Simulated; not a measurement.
**KNbO3 (P4mm): scan of the energy under strain, by script**

What does a strain cost in KNbO3 (P4mm)? Wanted for KNbO3 (P4mm): a scan of the energy under strain.

Computed with an electronic-structure code through its Python package. Level of theory: DFT PBE, plane waves, PAW.

### Step 1. The structure

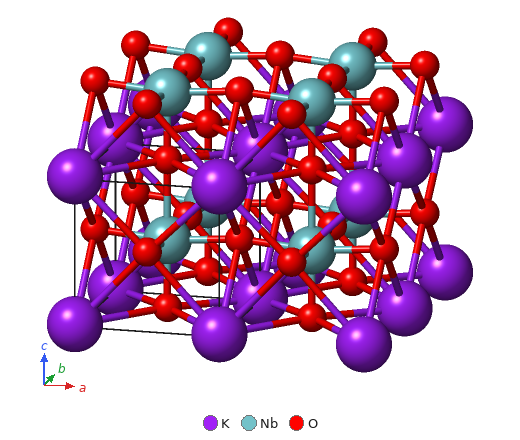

The structure that the script starts from, seen slightly off an axis (potassium purple, niobium teal, oxygen red). 2×2×2 cells are drawn. Atoms on cell faces are repeated.

The script holds or builds the structure itself.

### Step 2. The code

Contents of strain.py:

```python
"""Energy of KNbO3 under tetragonal strain, ions carried with the cell."""

import warnings

import dft
import numpy as np
from tabulate import tabulate

VECTORS = np.array([
    [3.996, 0.0, 0.0],
    [0.0, 3.996, 0.0],
    [0.0, 0.0, 4.063],
])
SITES = [
    ("K", (0.0, 0.0, 0.018)),
    ("Nb", (0.5, 0.5, 0.5)),
    ("O", (0.5, 0.5, 0.044)),
    ("O", (0.5, 0.0, 0.54)),
    ("O", (0.0, 0.5, 0.54)),
]


def on_lattice(cell):
    crystal = dft.Crystal(lattice=dft.Lattice.of(cell))
    for symbol, position in SITES:
        crystal = crystal.atom(symbol, position)
    return crystal


def main() -> None:
    warnings.simplefilter("ignore", dft.DeckWarning)

    # clamped ions: the fractional positions stay as typed
    values = np.linspace(-0.05, 0.05, 7)
    energies = []
    for d in values:
        strain = np.diag([d, d, (1 + d) ** -2 - 1])
        cell = VECTORS @ (np.eye(3) + strain)
        setup = on_lattice(cell).calculation()
        setup = setup.functional(dft.Functional.PBE).basis(470)
        setup = setup.occupations("gaussian", width=0.02)
        setup = setup.kpoints(6, 6, 6)
        setup = setup.stress()
        summary = setup.run(threads=1).report
        energies.append(summary["free_energy_ev"] / len(SITES))
        s = summary["stress_gpa"]
        print(f"d = {d:+.4f}  stress xx yy zz xy (GPa, compression positive): {s[0][0]:8.3f} {s[1][1]:8.3f} {s[2][2]:8.3f} {s[0][1]:8.3f}")
    energies = np.array(energies)

    print(tabulate(zip(values, 1000 * (energies - energies.min())), headers=["strain", "dE (meV/atom)"], floatfmt=".3f"))
    curvature = 2 * np.polyfit(values, energies, 3)[1]
    volume = abs(np.linalg.det(VECTORS)) / len(SITES)
    print(f"d2E/dd2 over the volume: {curvature / volume * 160.21766:.1f} GPa")


if __name__ == "__main__":
    main()
```

### Step 3. Launch

The run is started by

```sh
$ python strain.py
```

The log of the run:

```text
d = -0.0500  stress xx yy zz xy (GPa, compression positive):   22.695   22.695  -16.078    0.000
d = -0.0333  stress xx yy zz xy (GPa, compression positive):   14.701   14.701  -11.178    0.000
d = -0.0167  stress xx yy zz xy (GPa, compression positive):    8.000    8.000   -4.239    0.000
d = +0.0000  stress xx yy zz xy (GPa, compression positive):    2.405    2.405    5.122    0.000
d = +0.0167  stress xx yy zz xy (GPa, compression positive):   -2.281   -2.281   17.345    0.000
d = +0.0333  stress xx yy zz xy (GPa, compression positive):   -6.257   -6.257   32.869    0.000
d = +0.0500  stress xx yy zz xy (GPa, compression positive):   -9.694   -9.694   52.082    0.000
  strain    dE (meV/atom)
--------  ---------------
  -0.050          157.823
  -0.033           66.496
  -0.017           13.388
   0.000            0.000
   0.017           29.338
   0.033          105.969
   0.050          235.909
d2E/dd2 over the volume: 1947.9 GPa
```

It took 23 s on 1 thread of Intel Xeon 6975P-C (Granite Rapids), shared host; peak memory 0.47 GiB.

### Step 4. What each run gave

From the records of these 7 runs:

```tsv
run	strain	energy from run 4 (meV/atom)	pressure (GPa)	SCF cycles	CPU time (s)
1	-0.050	157.82	9.77	8	3.5
2	-0.033	66.50	6.07	7	3.1
3	-0.017	13.39	3.92	7	3
4	0.000	0.00	3.31	6	2.7
5	0.017	29.34	4.26	7	3.2
6	0.033	105.97	6.79	7	3
7	0.050	235.91	10.90	7	3.2
```

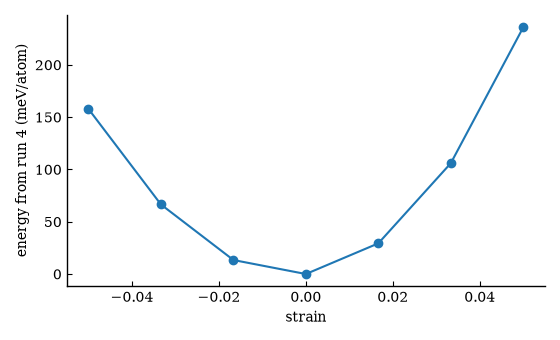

Energy against strain; lines join the points.

### Step 5. Summary of results

| quantity | value |
| --- | --- |
| curvature under the strain | 1947.9 GPa |
| runs compared | 7 |
| range of energy | 235.91 meV/atom |
| lowest point, strain | 0.000 |

Against the unstrained cell the energy per atom changes by +157.82 meV at one end of the scan and +235.91 meV at the other, and its second derivative over the volume is 1947.9 GPa. What to keep in mind:
- The run is spin-unpolarised.
- The curvature belongs to this strain pattern and to the cell's stress; it equals a single elastic constant only for simple patterns.
- The ions keep their fractional positions (clamped ions).
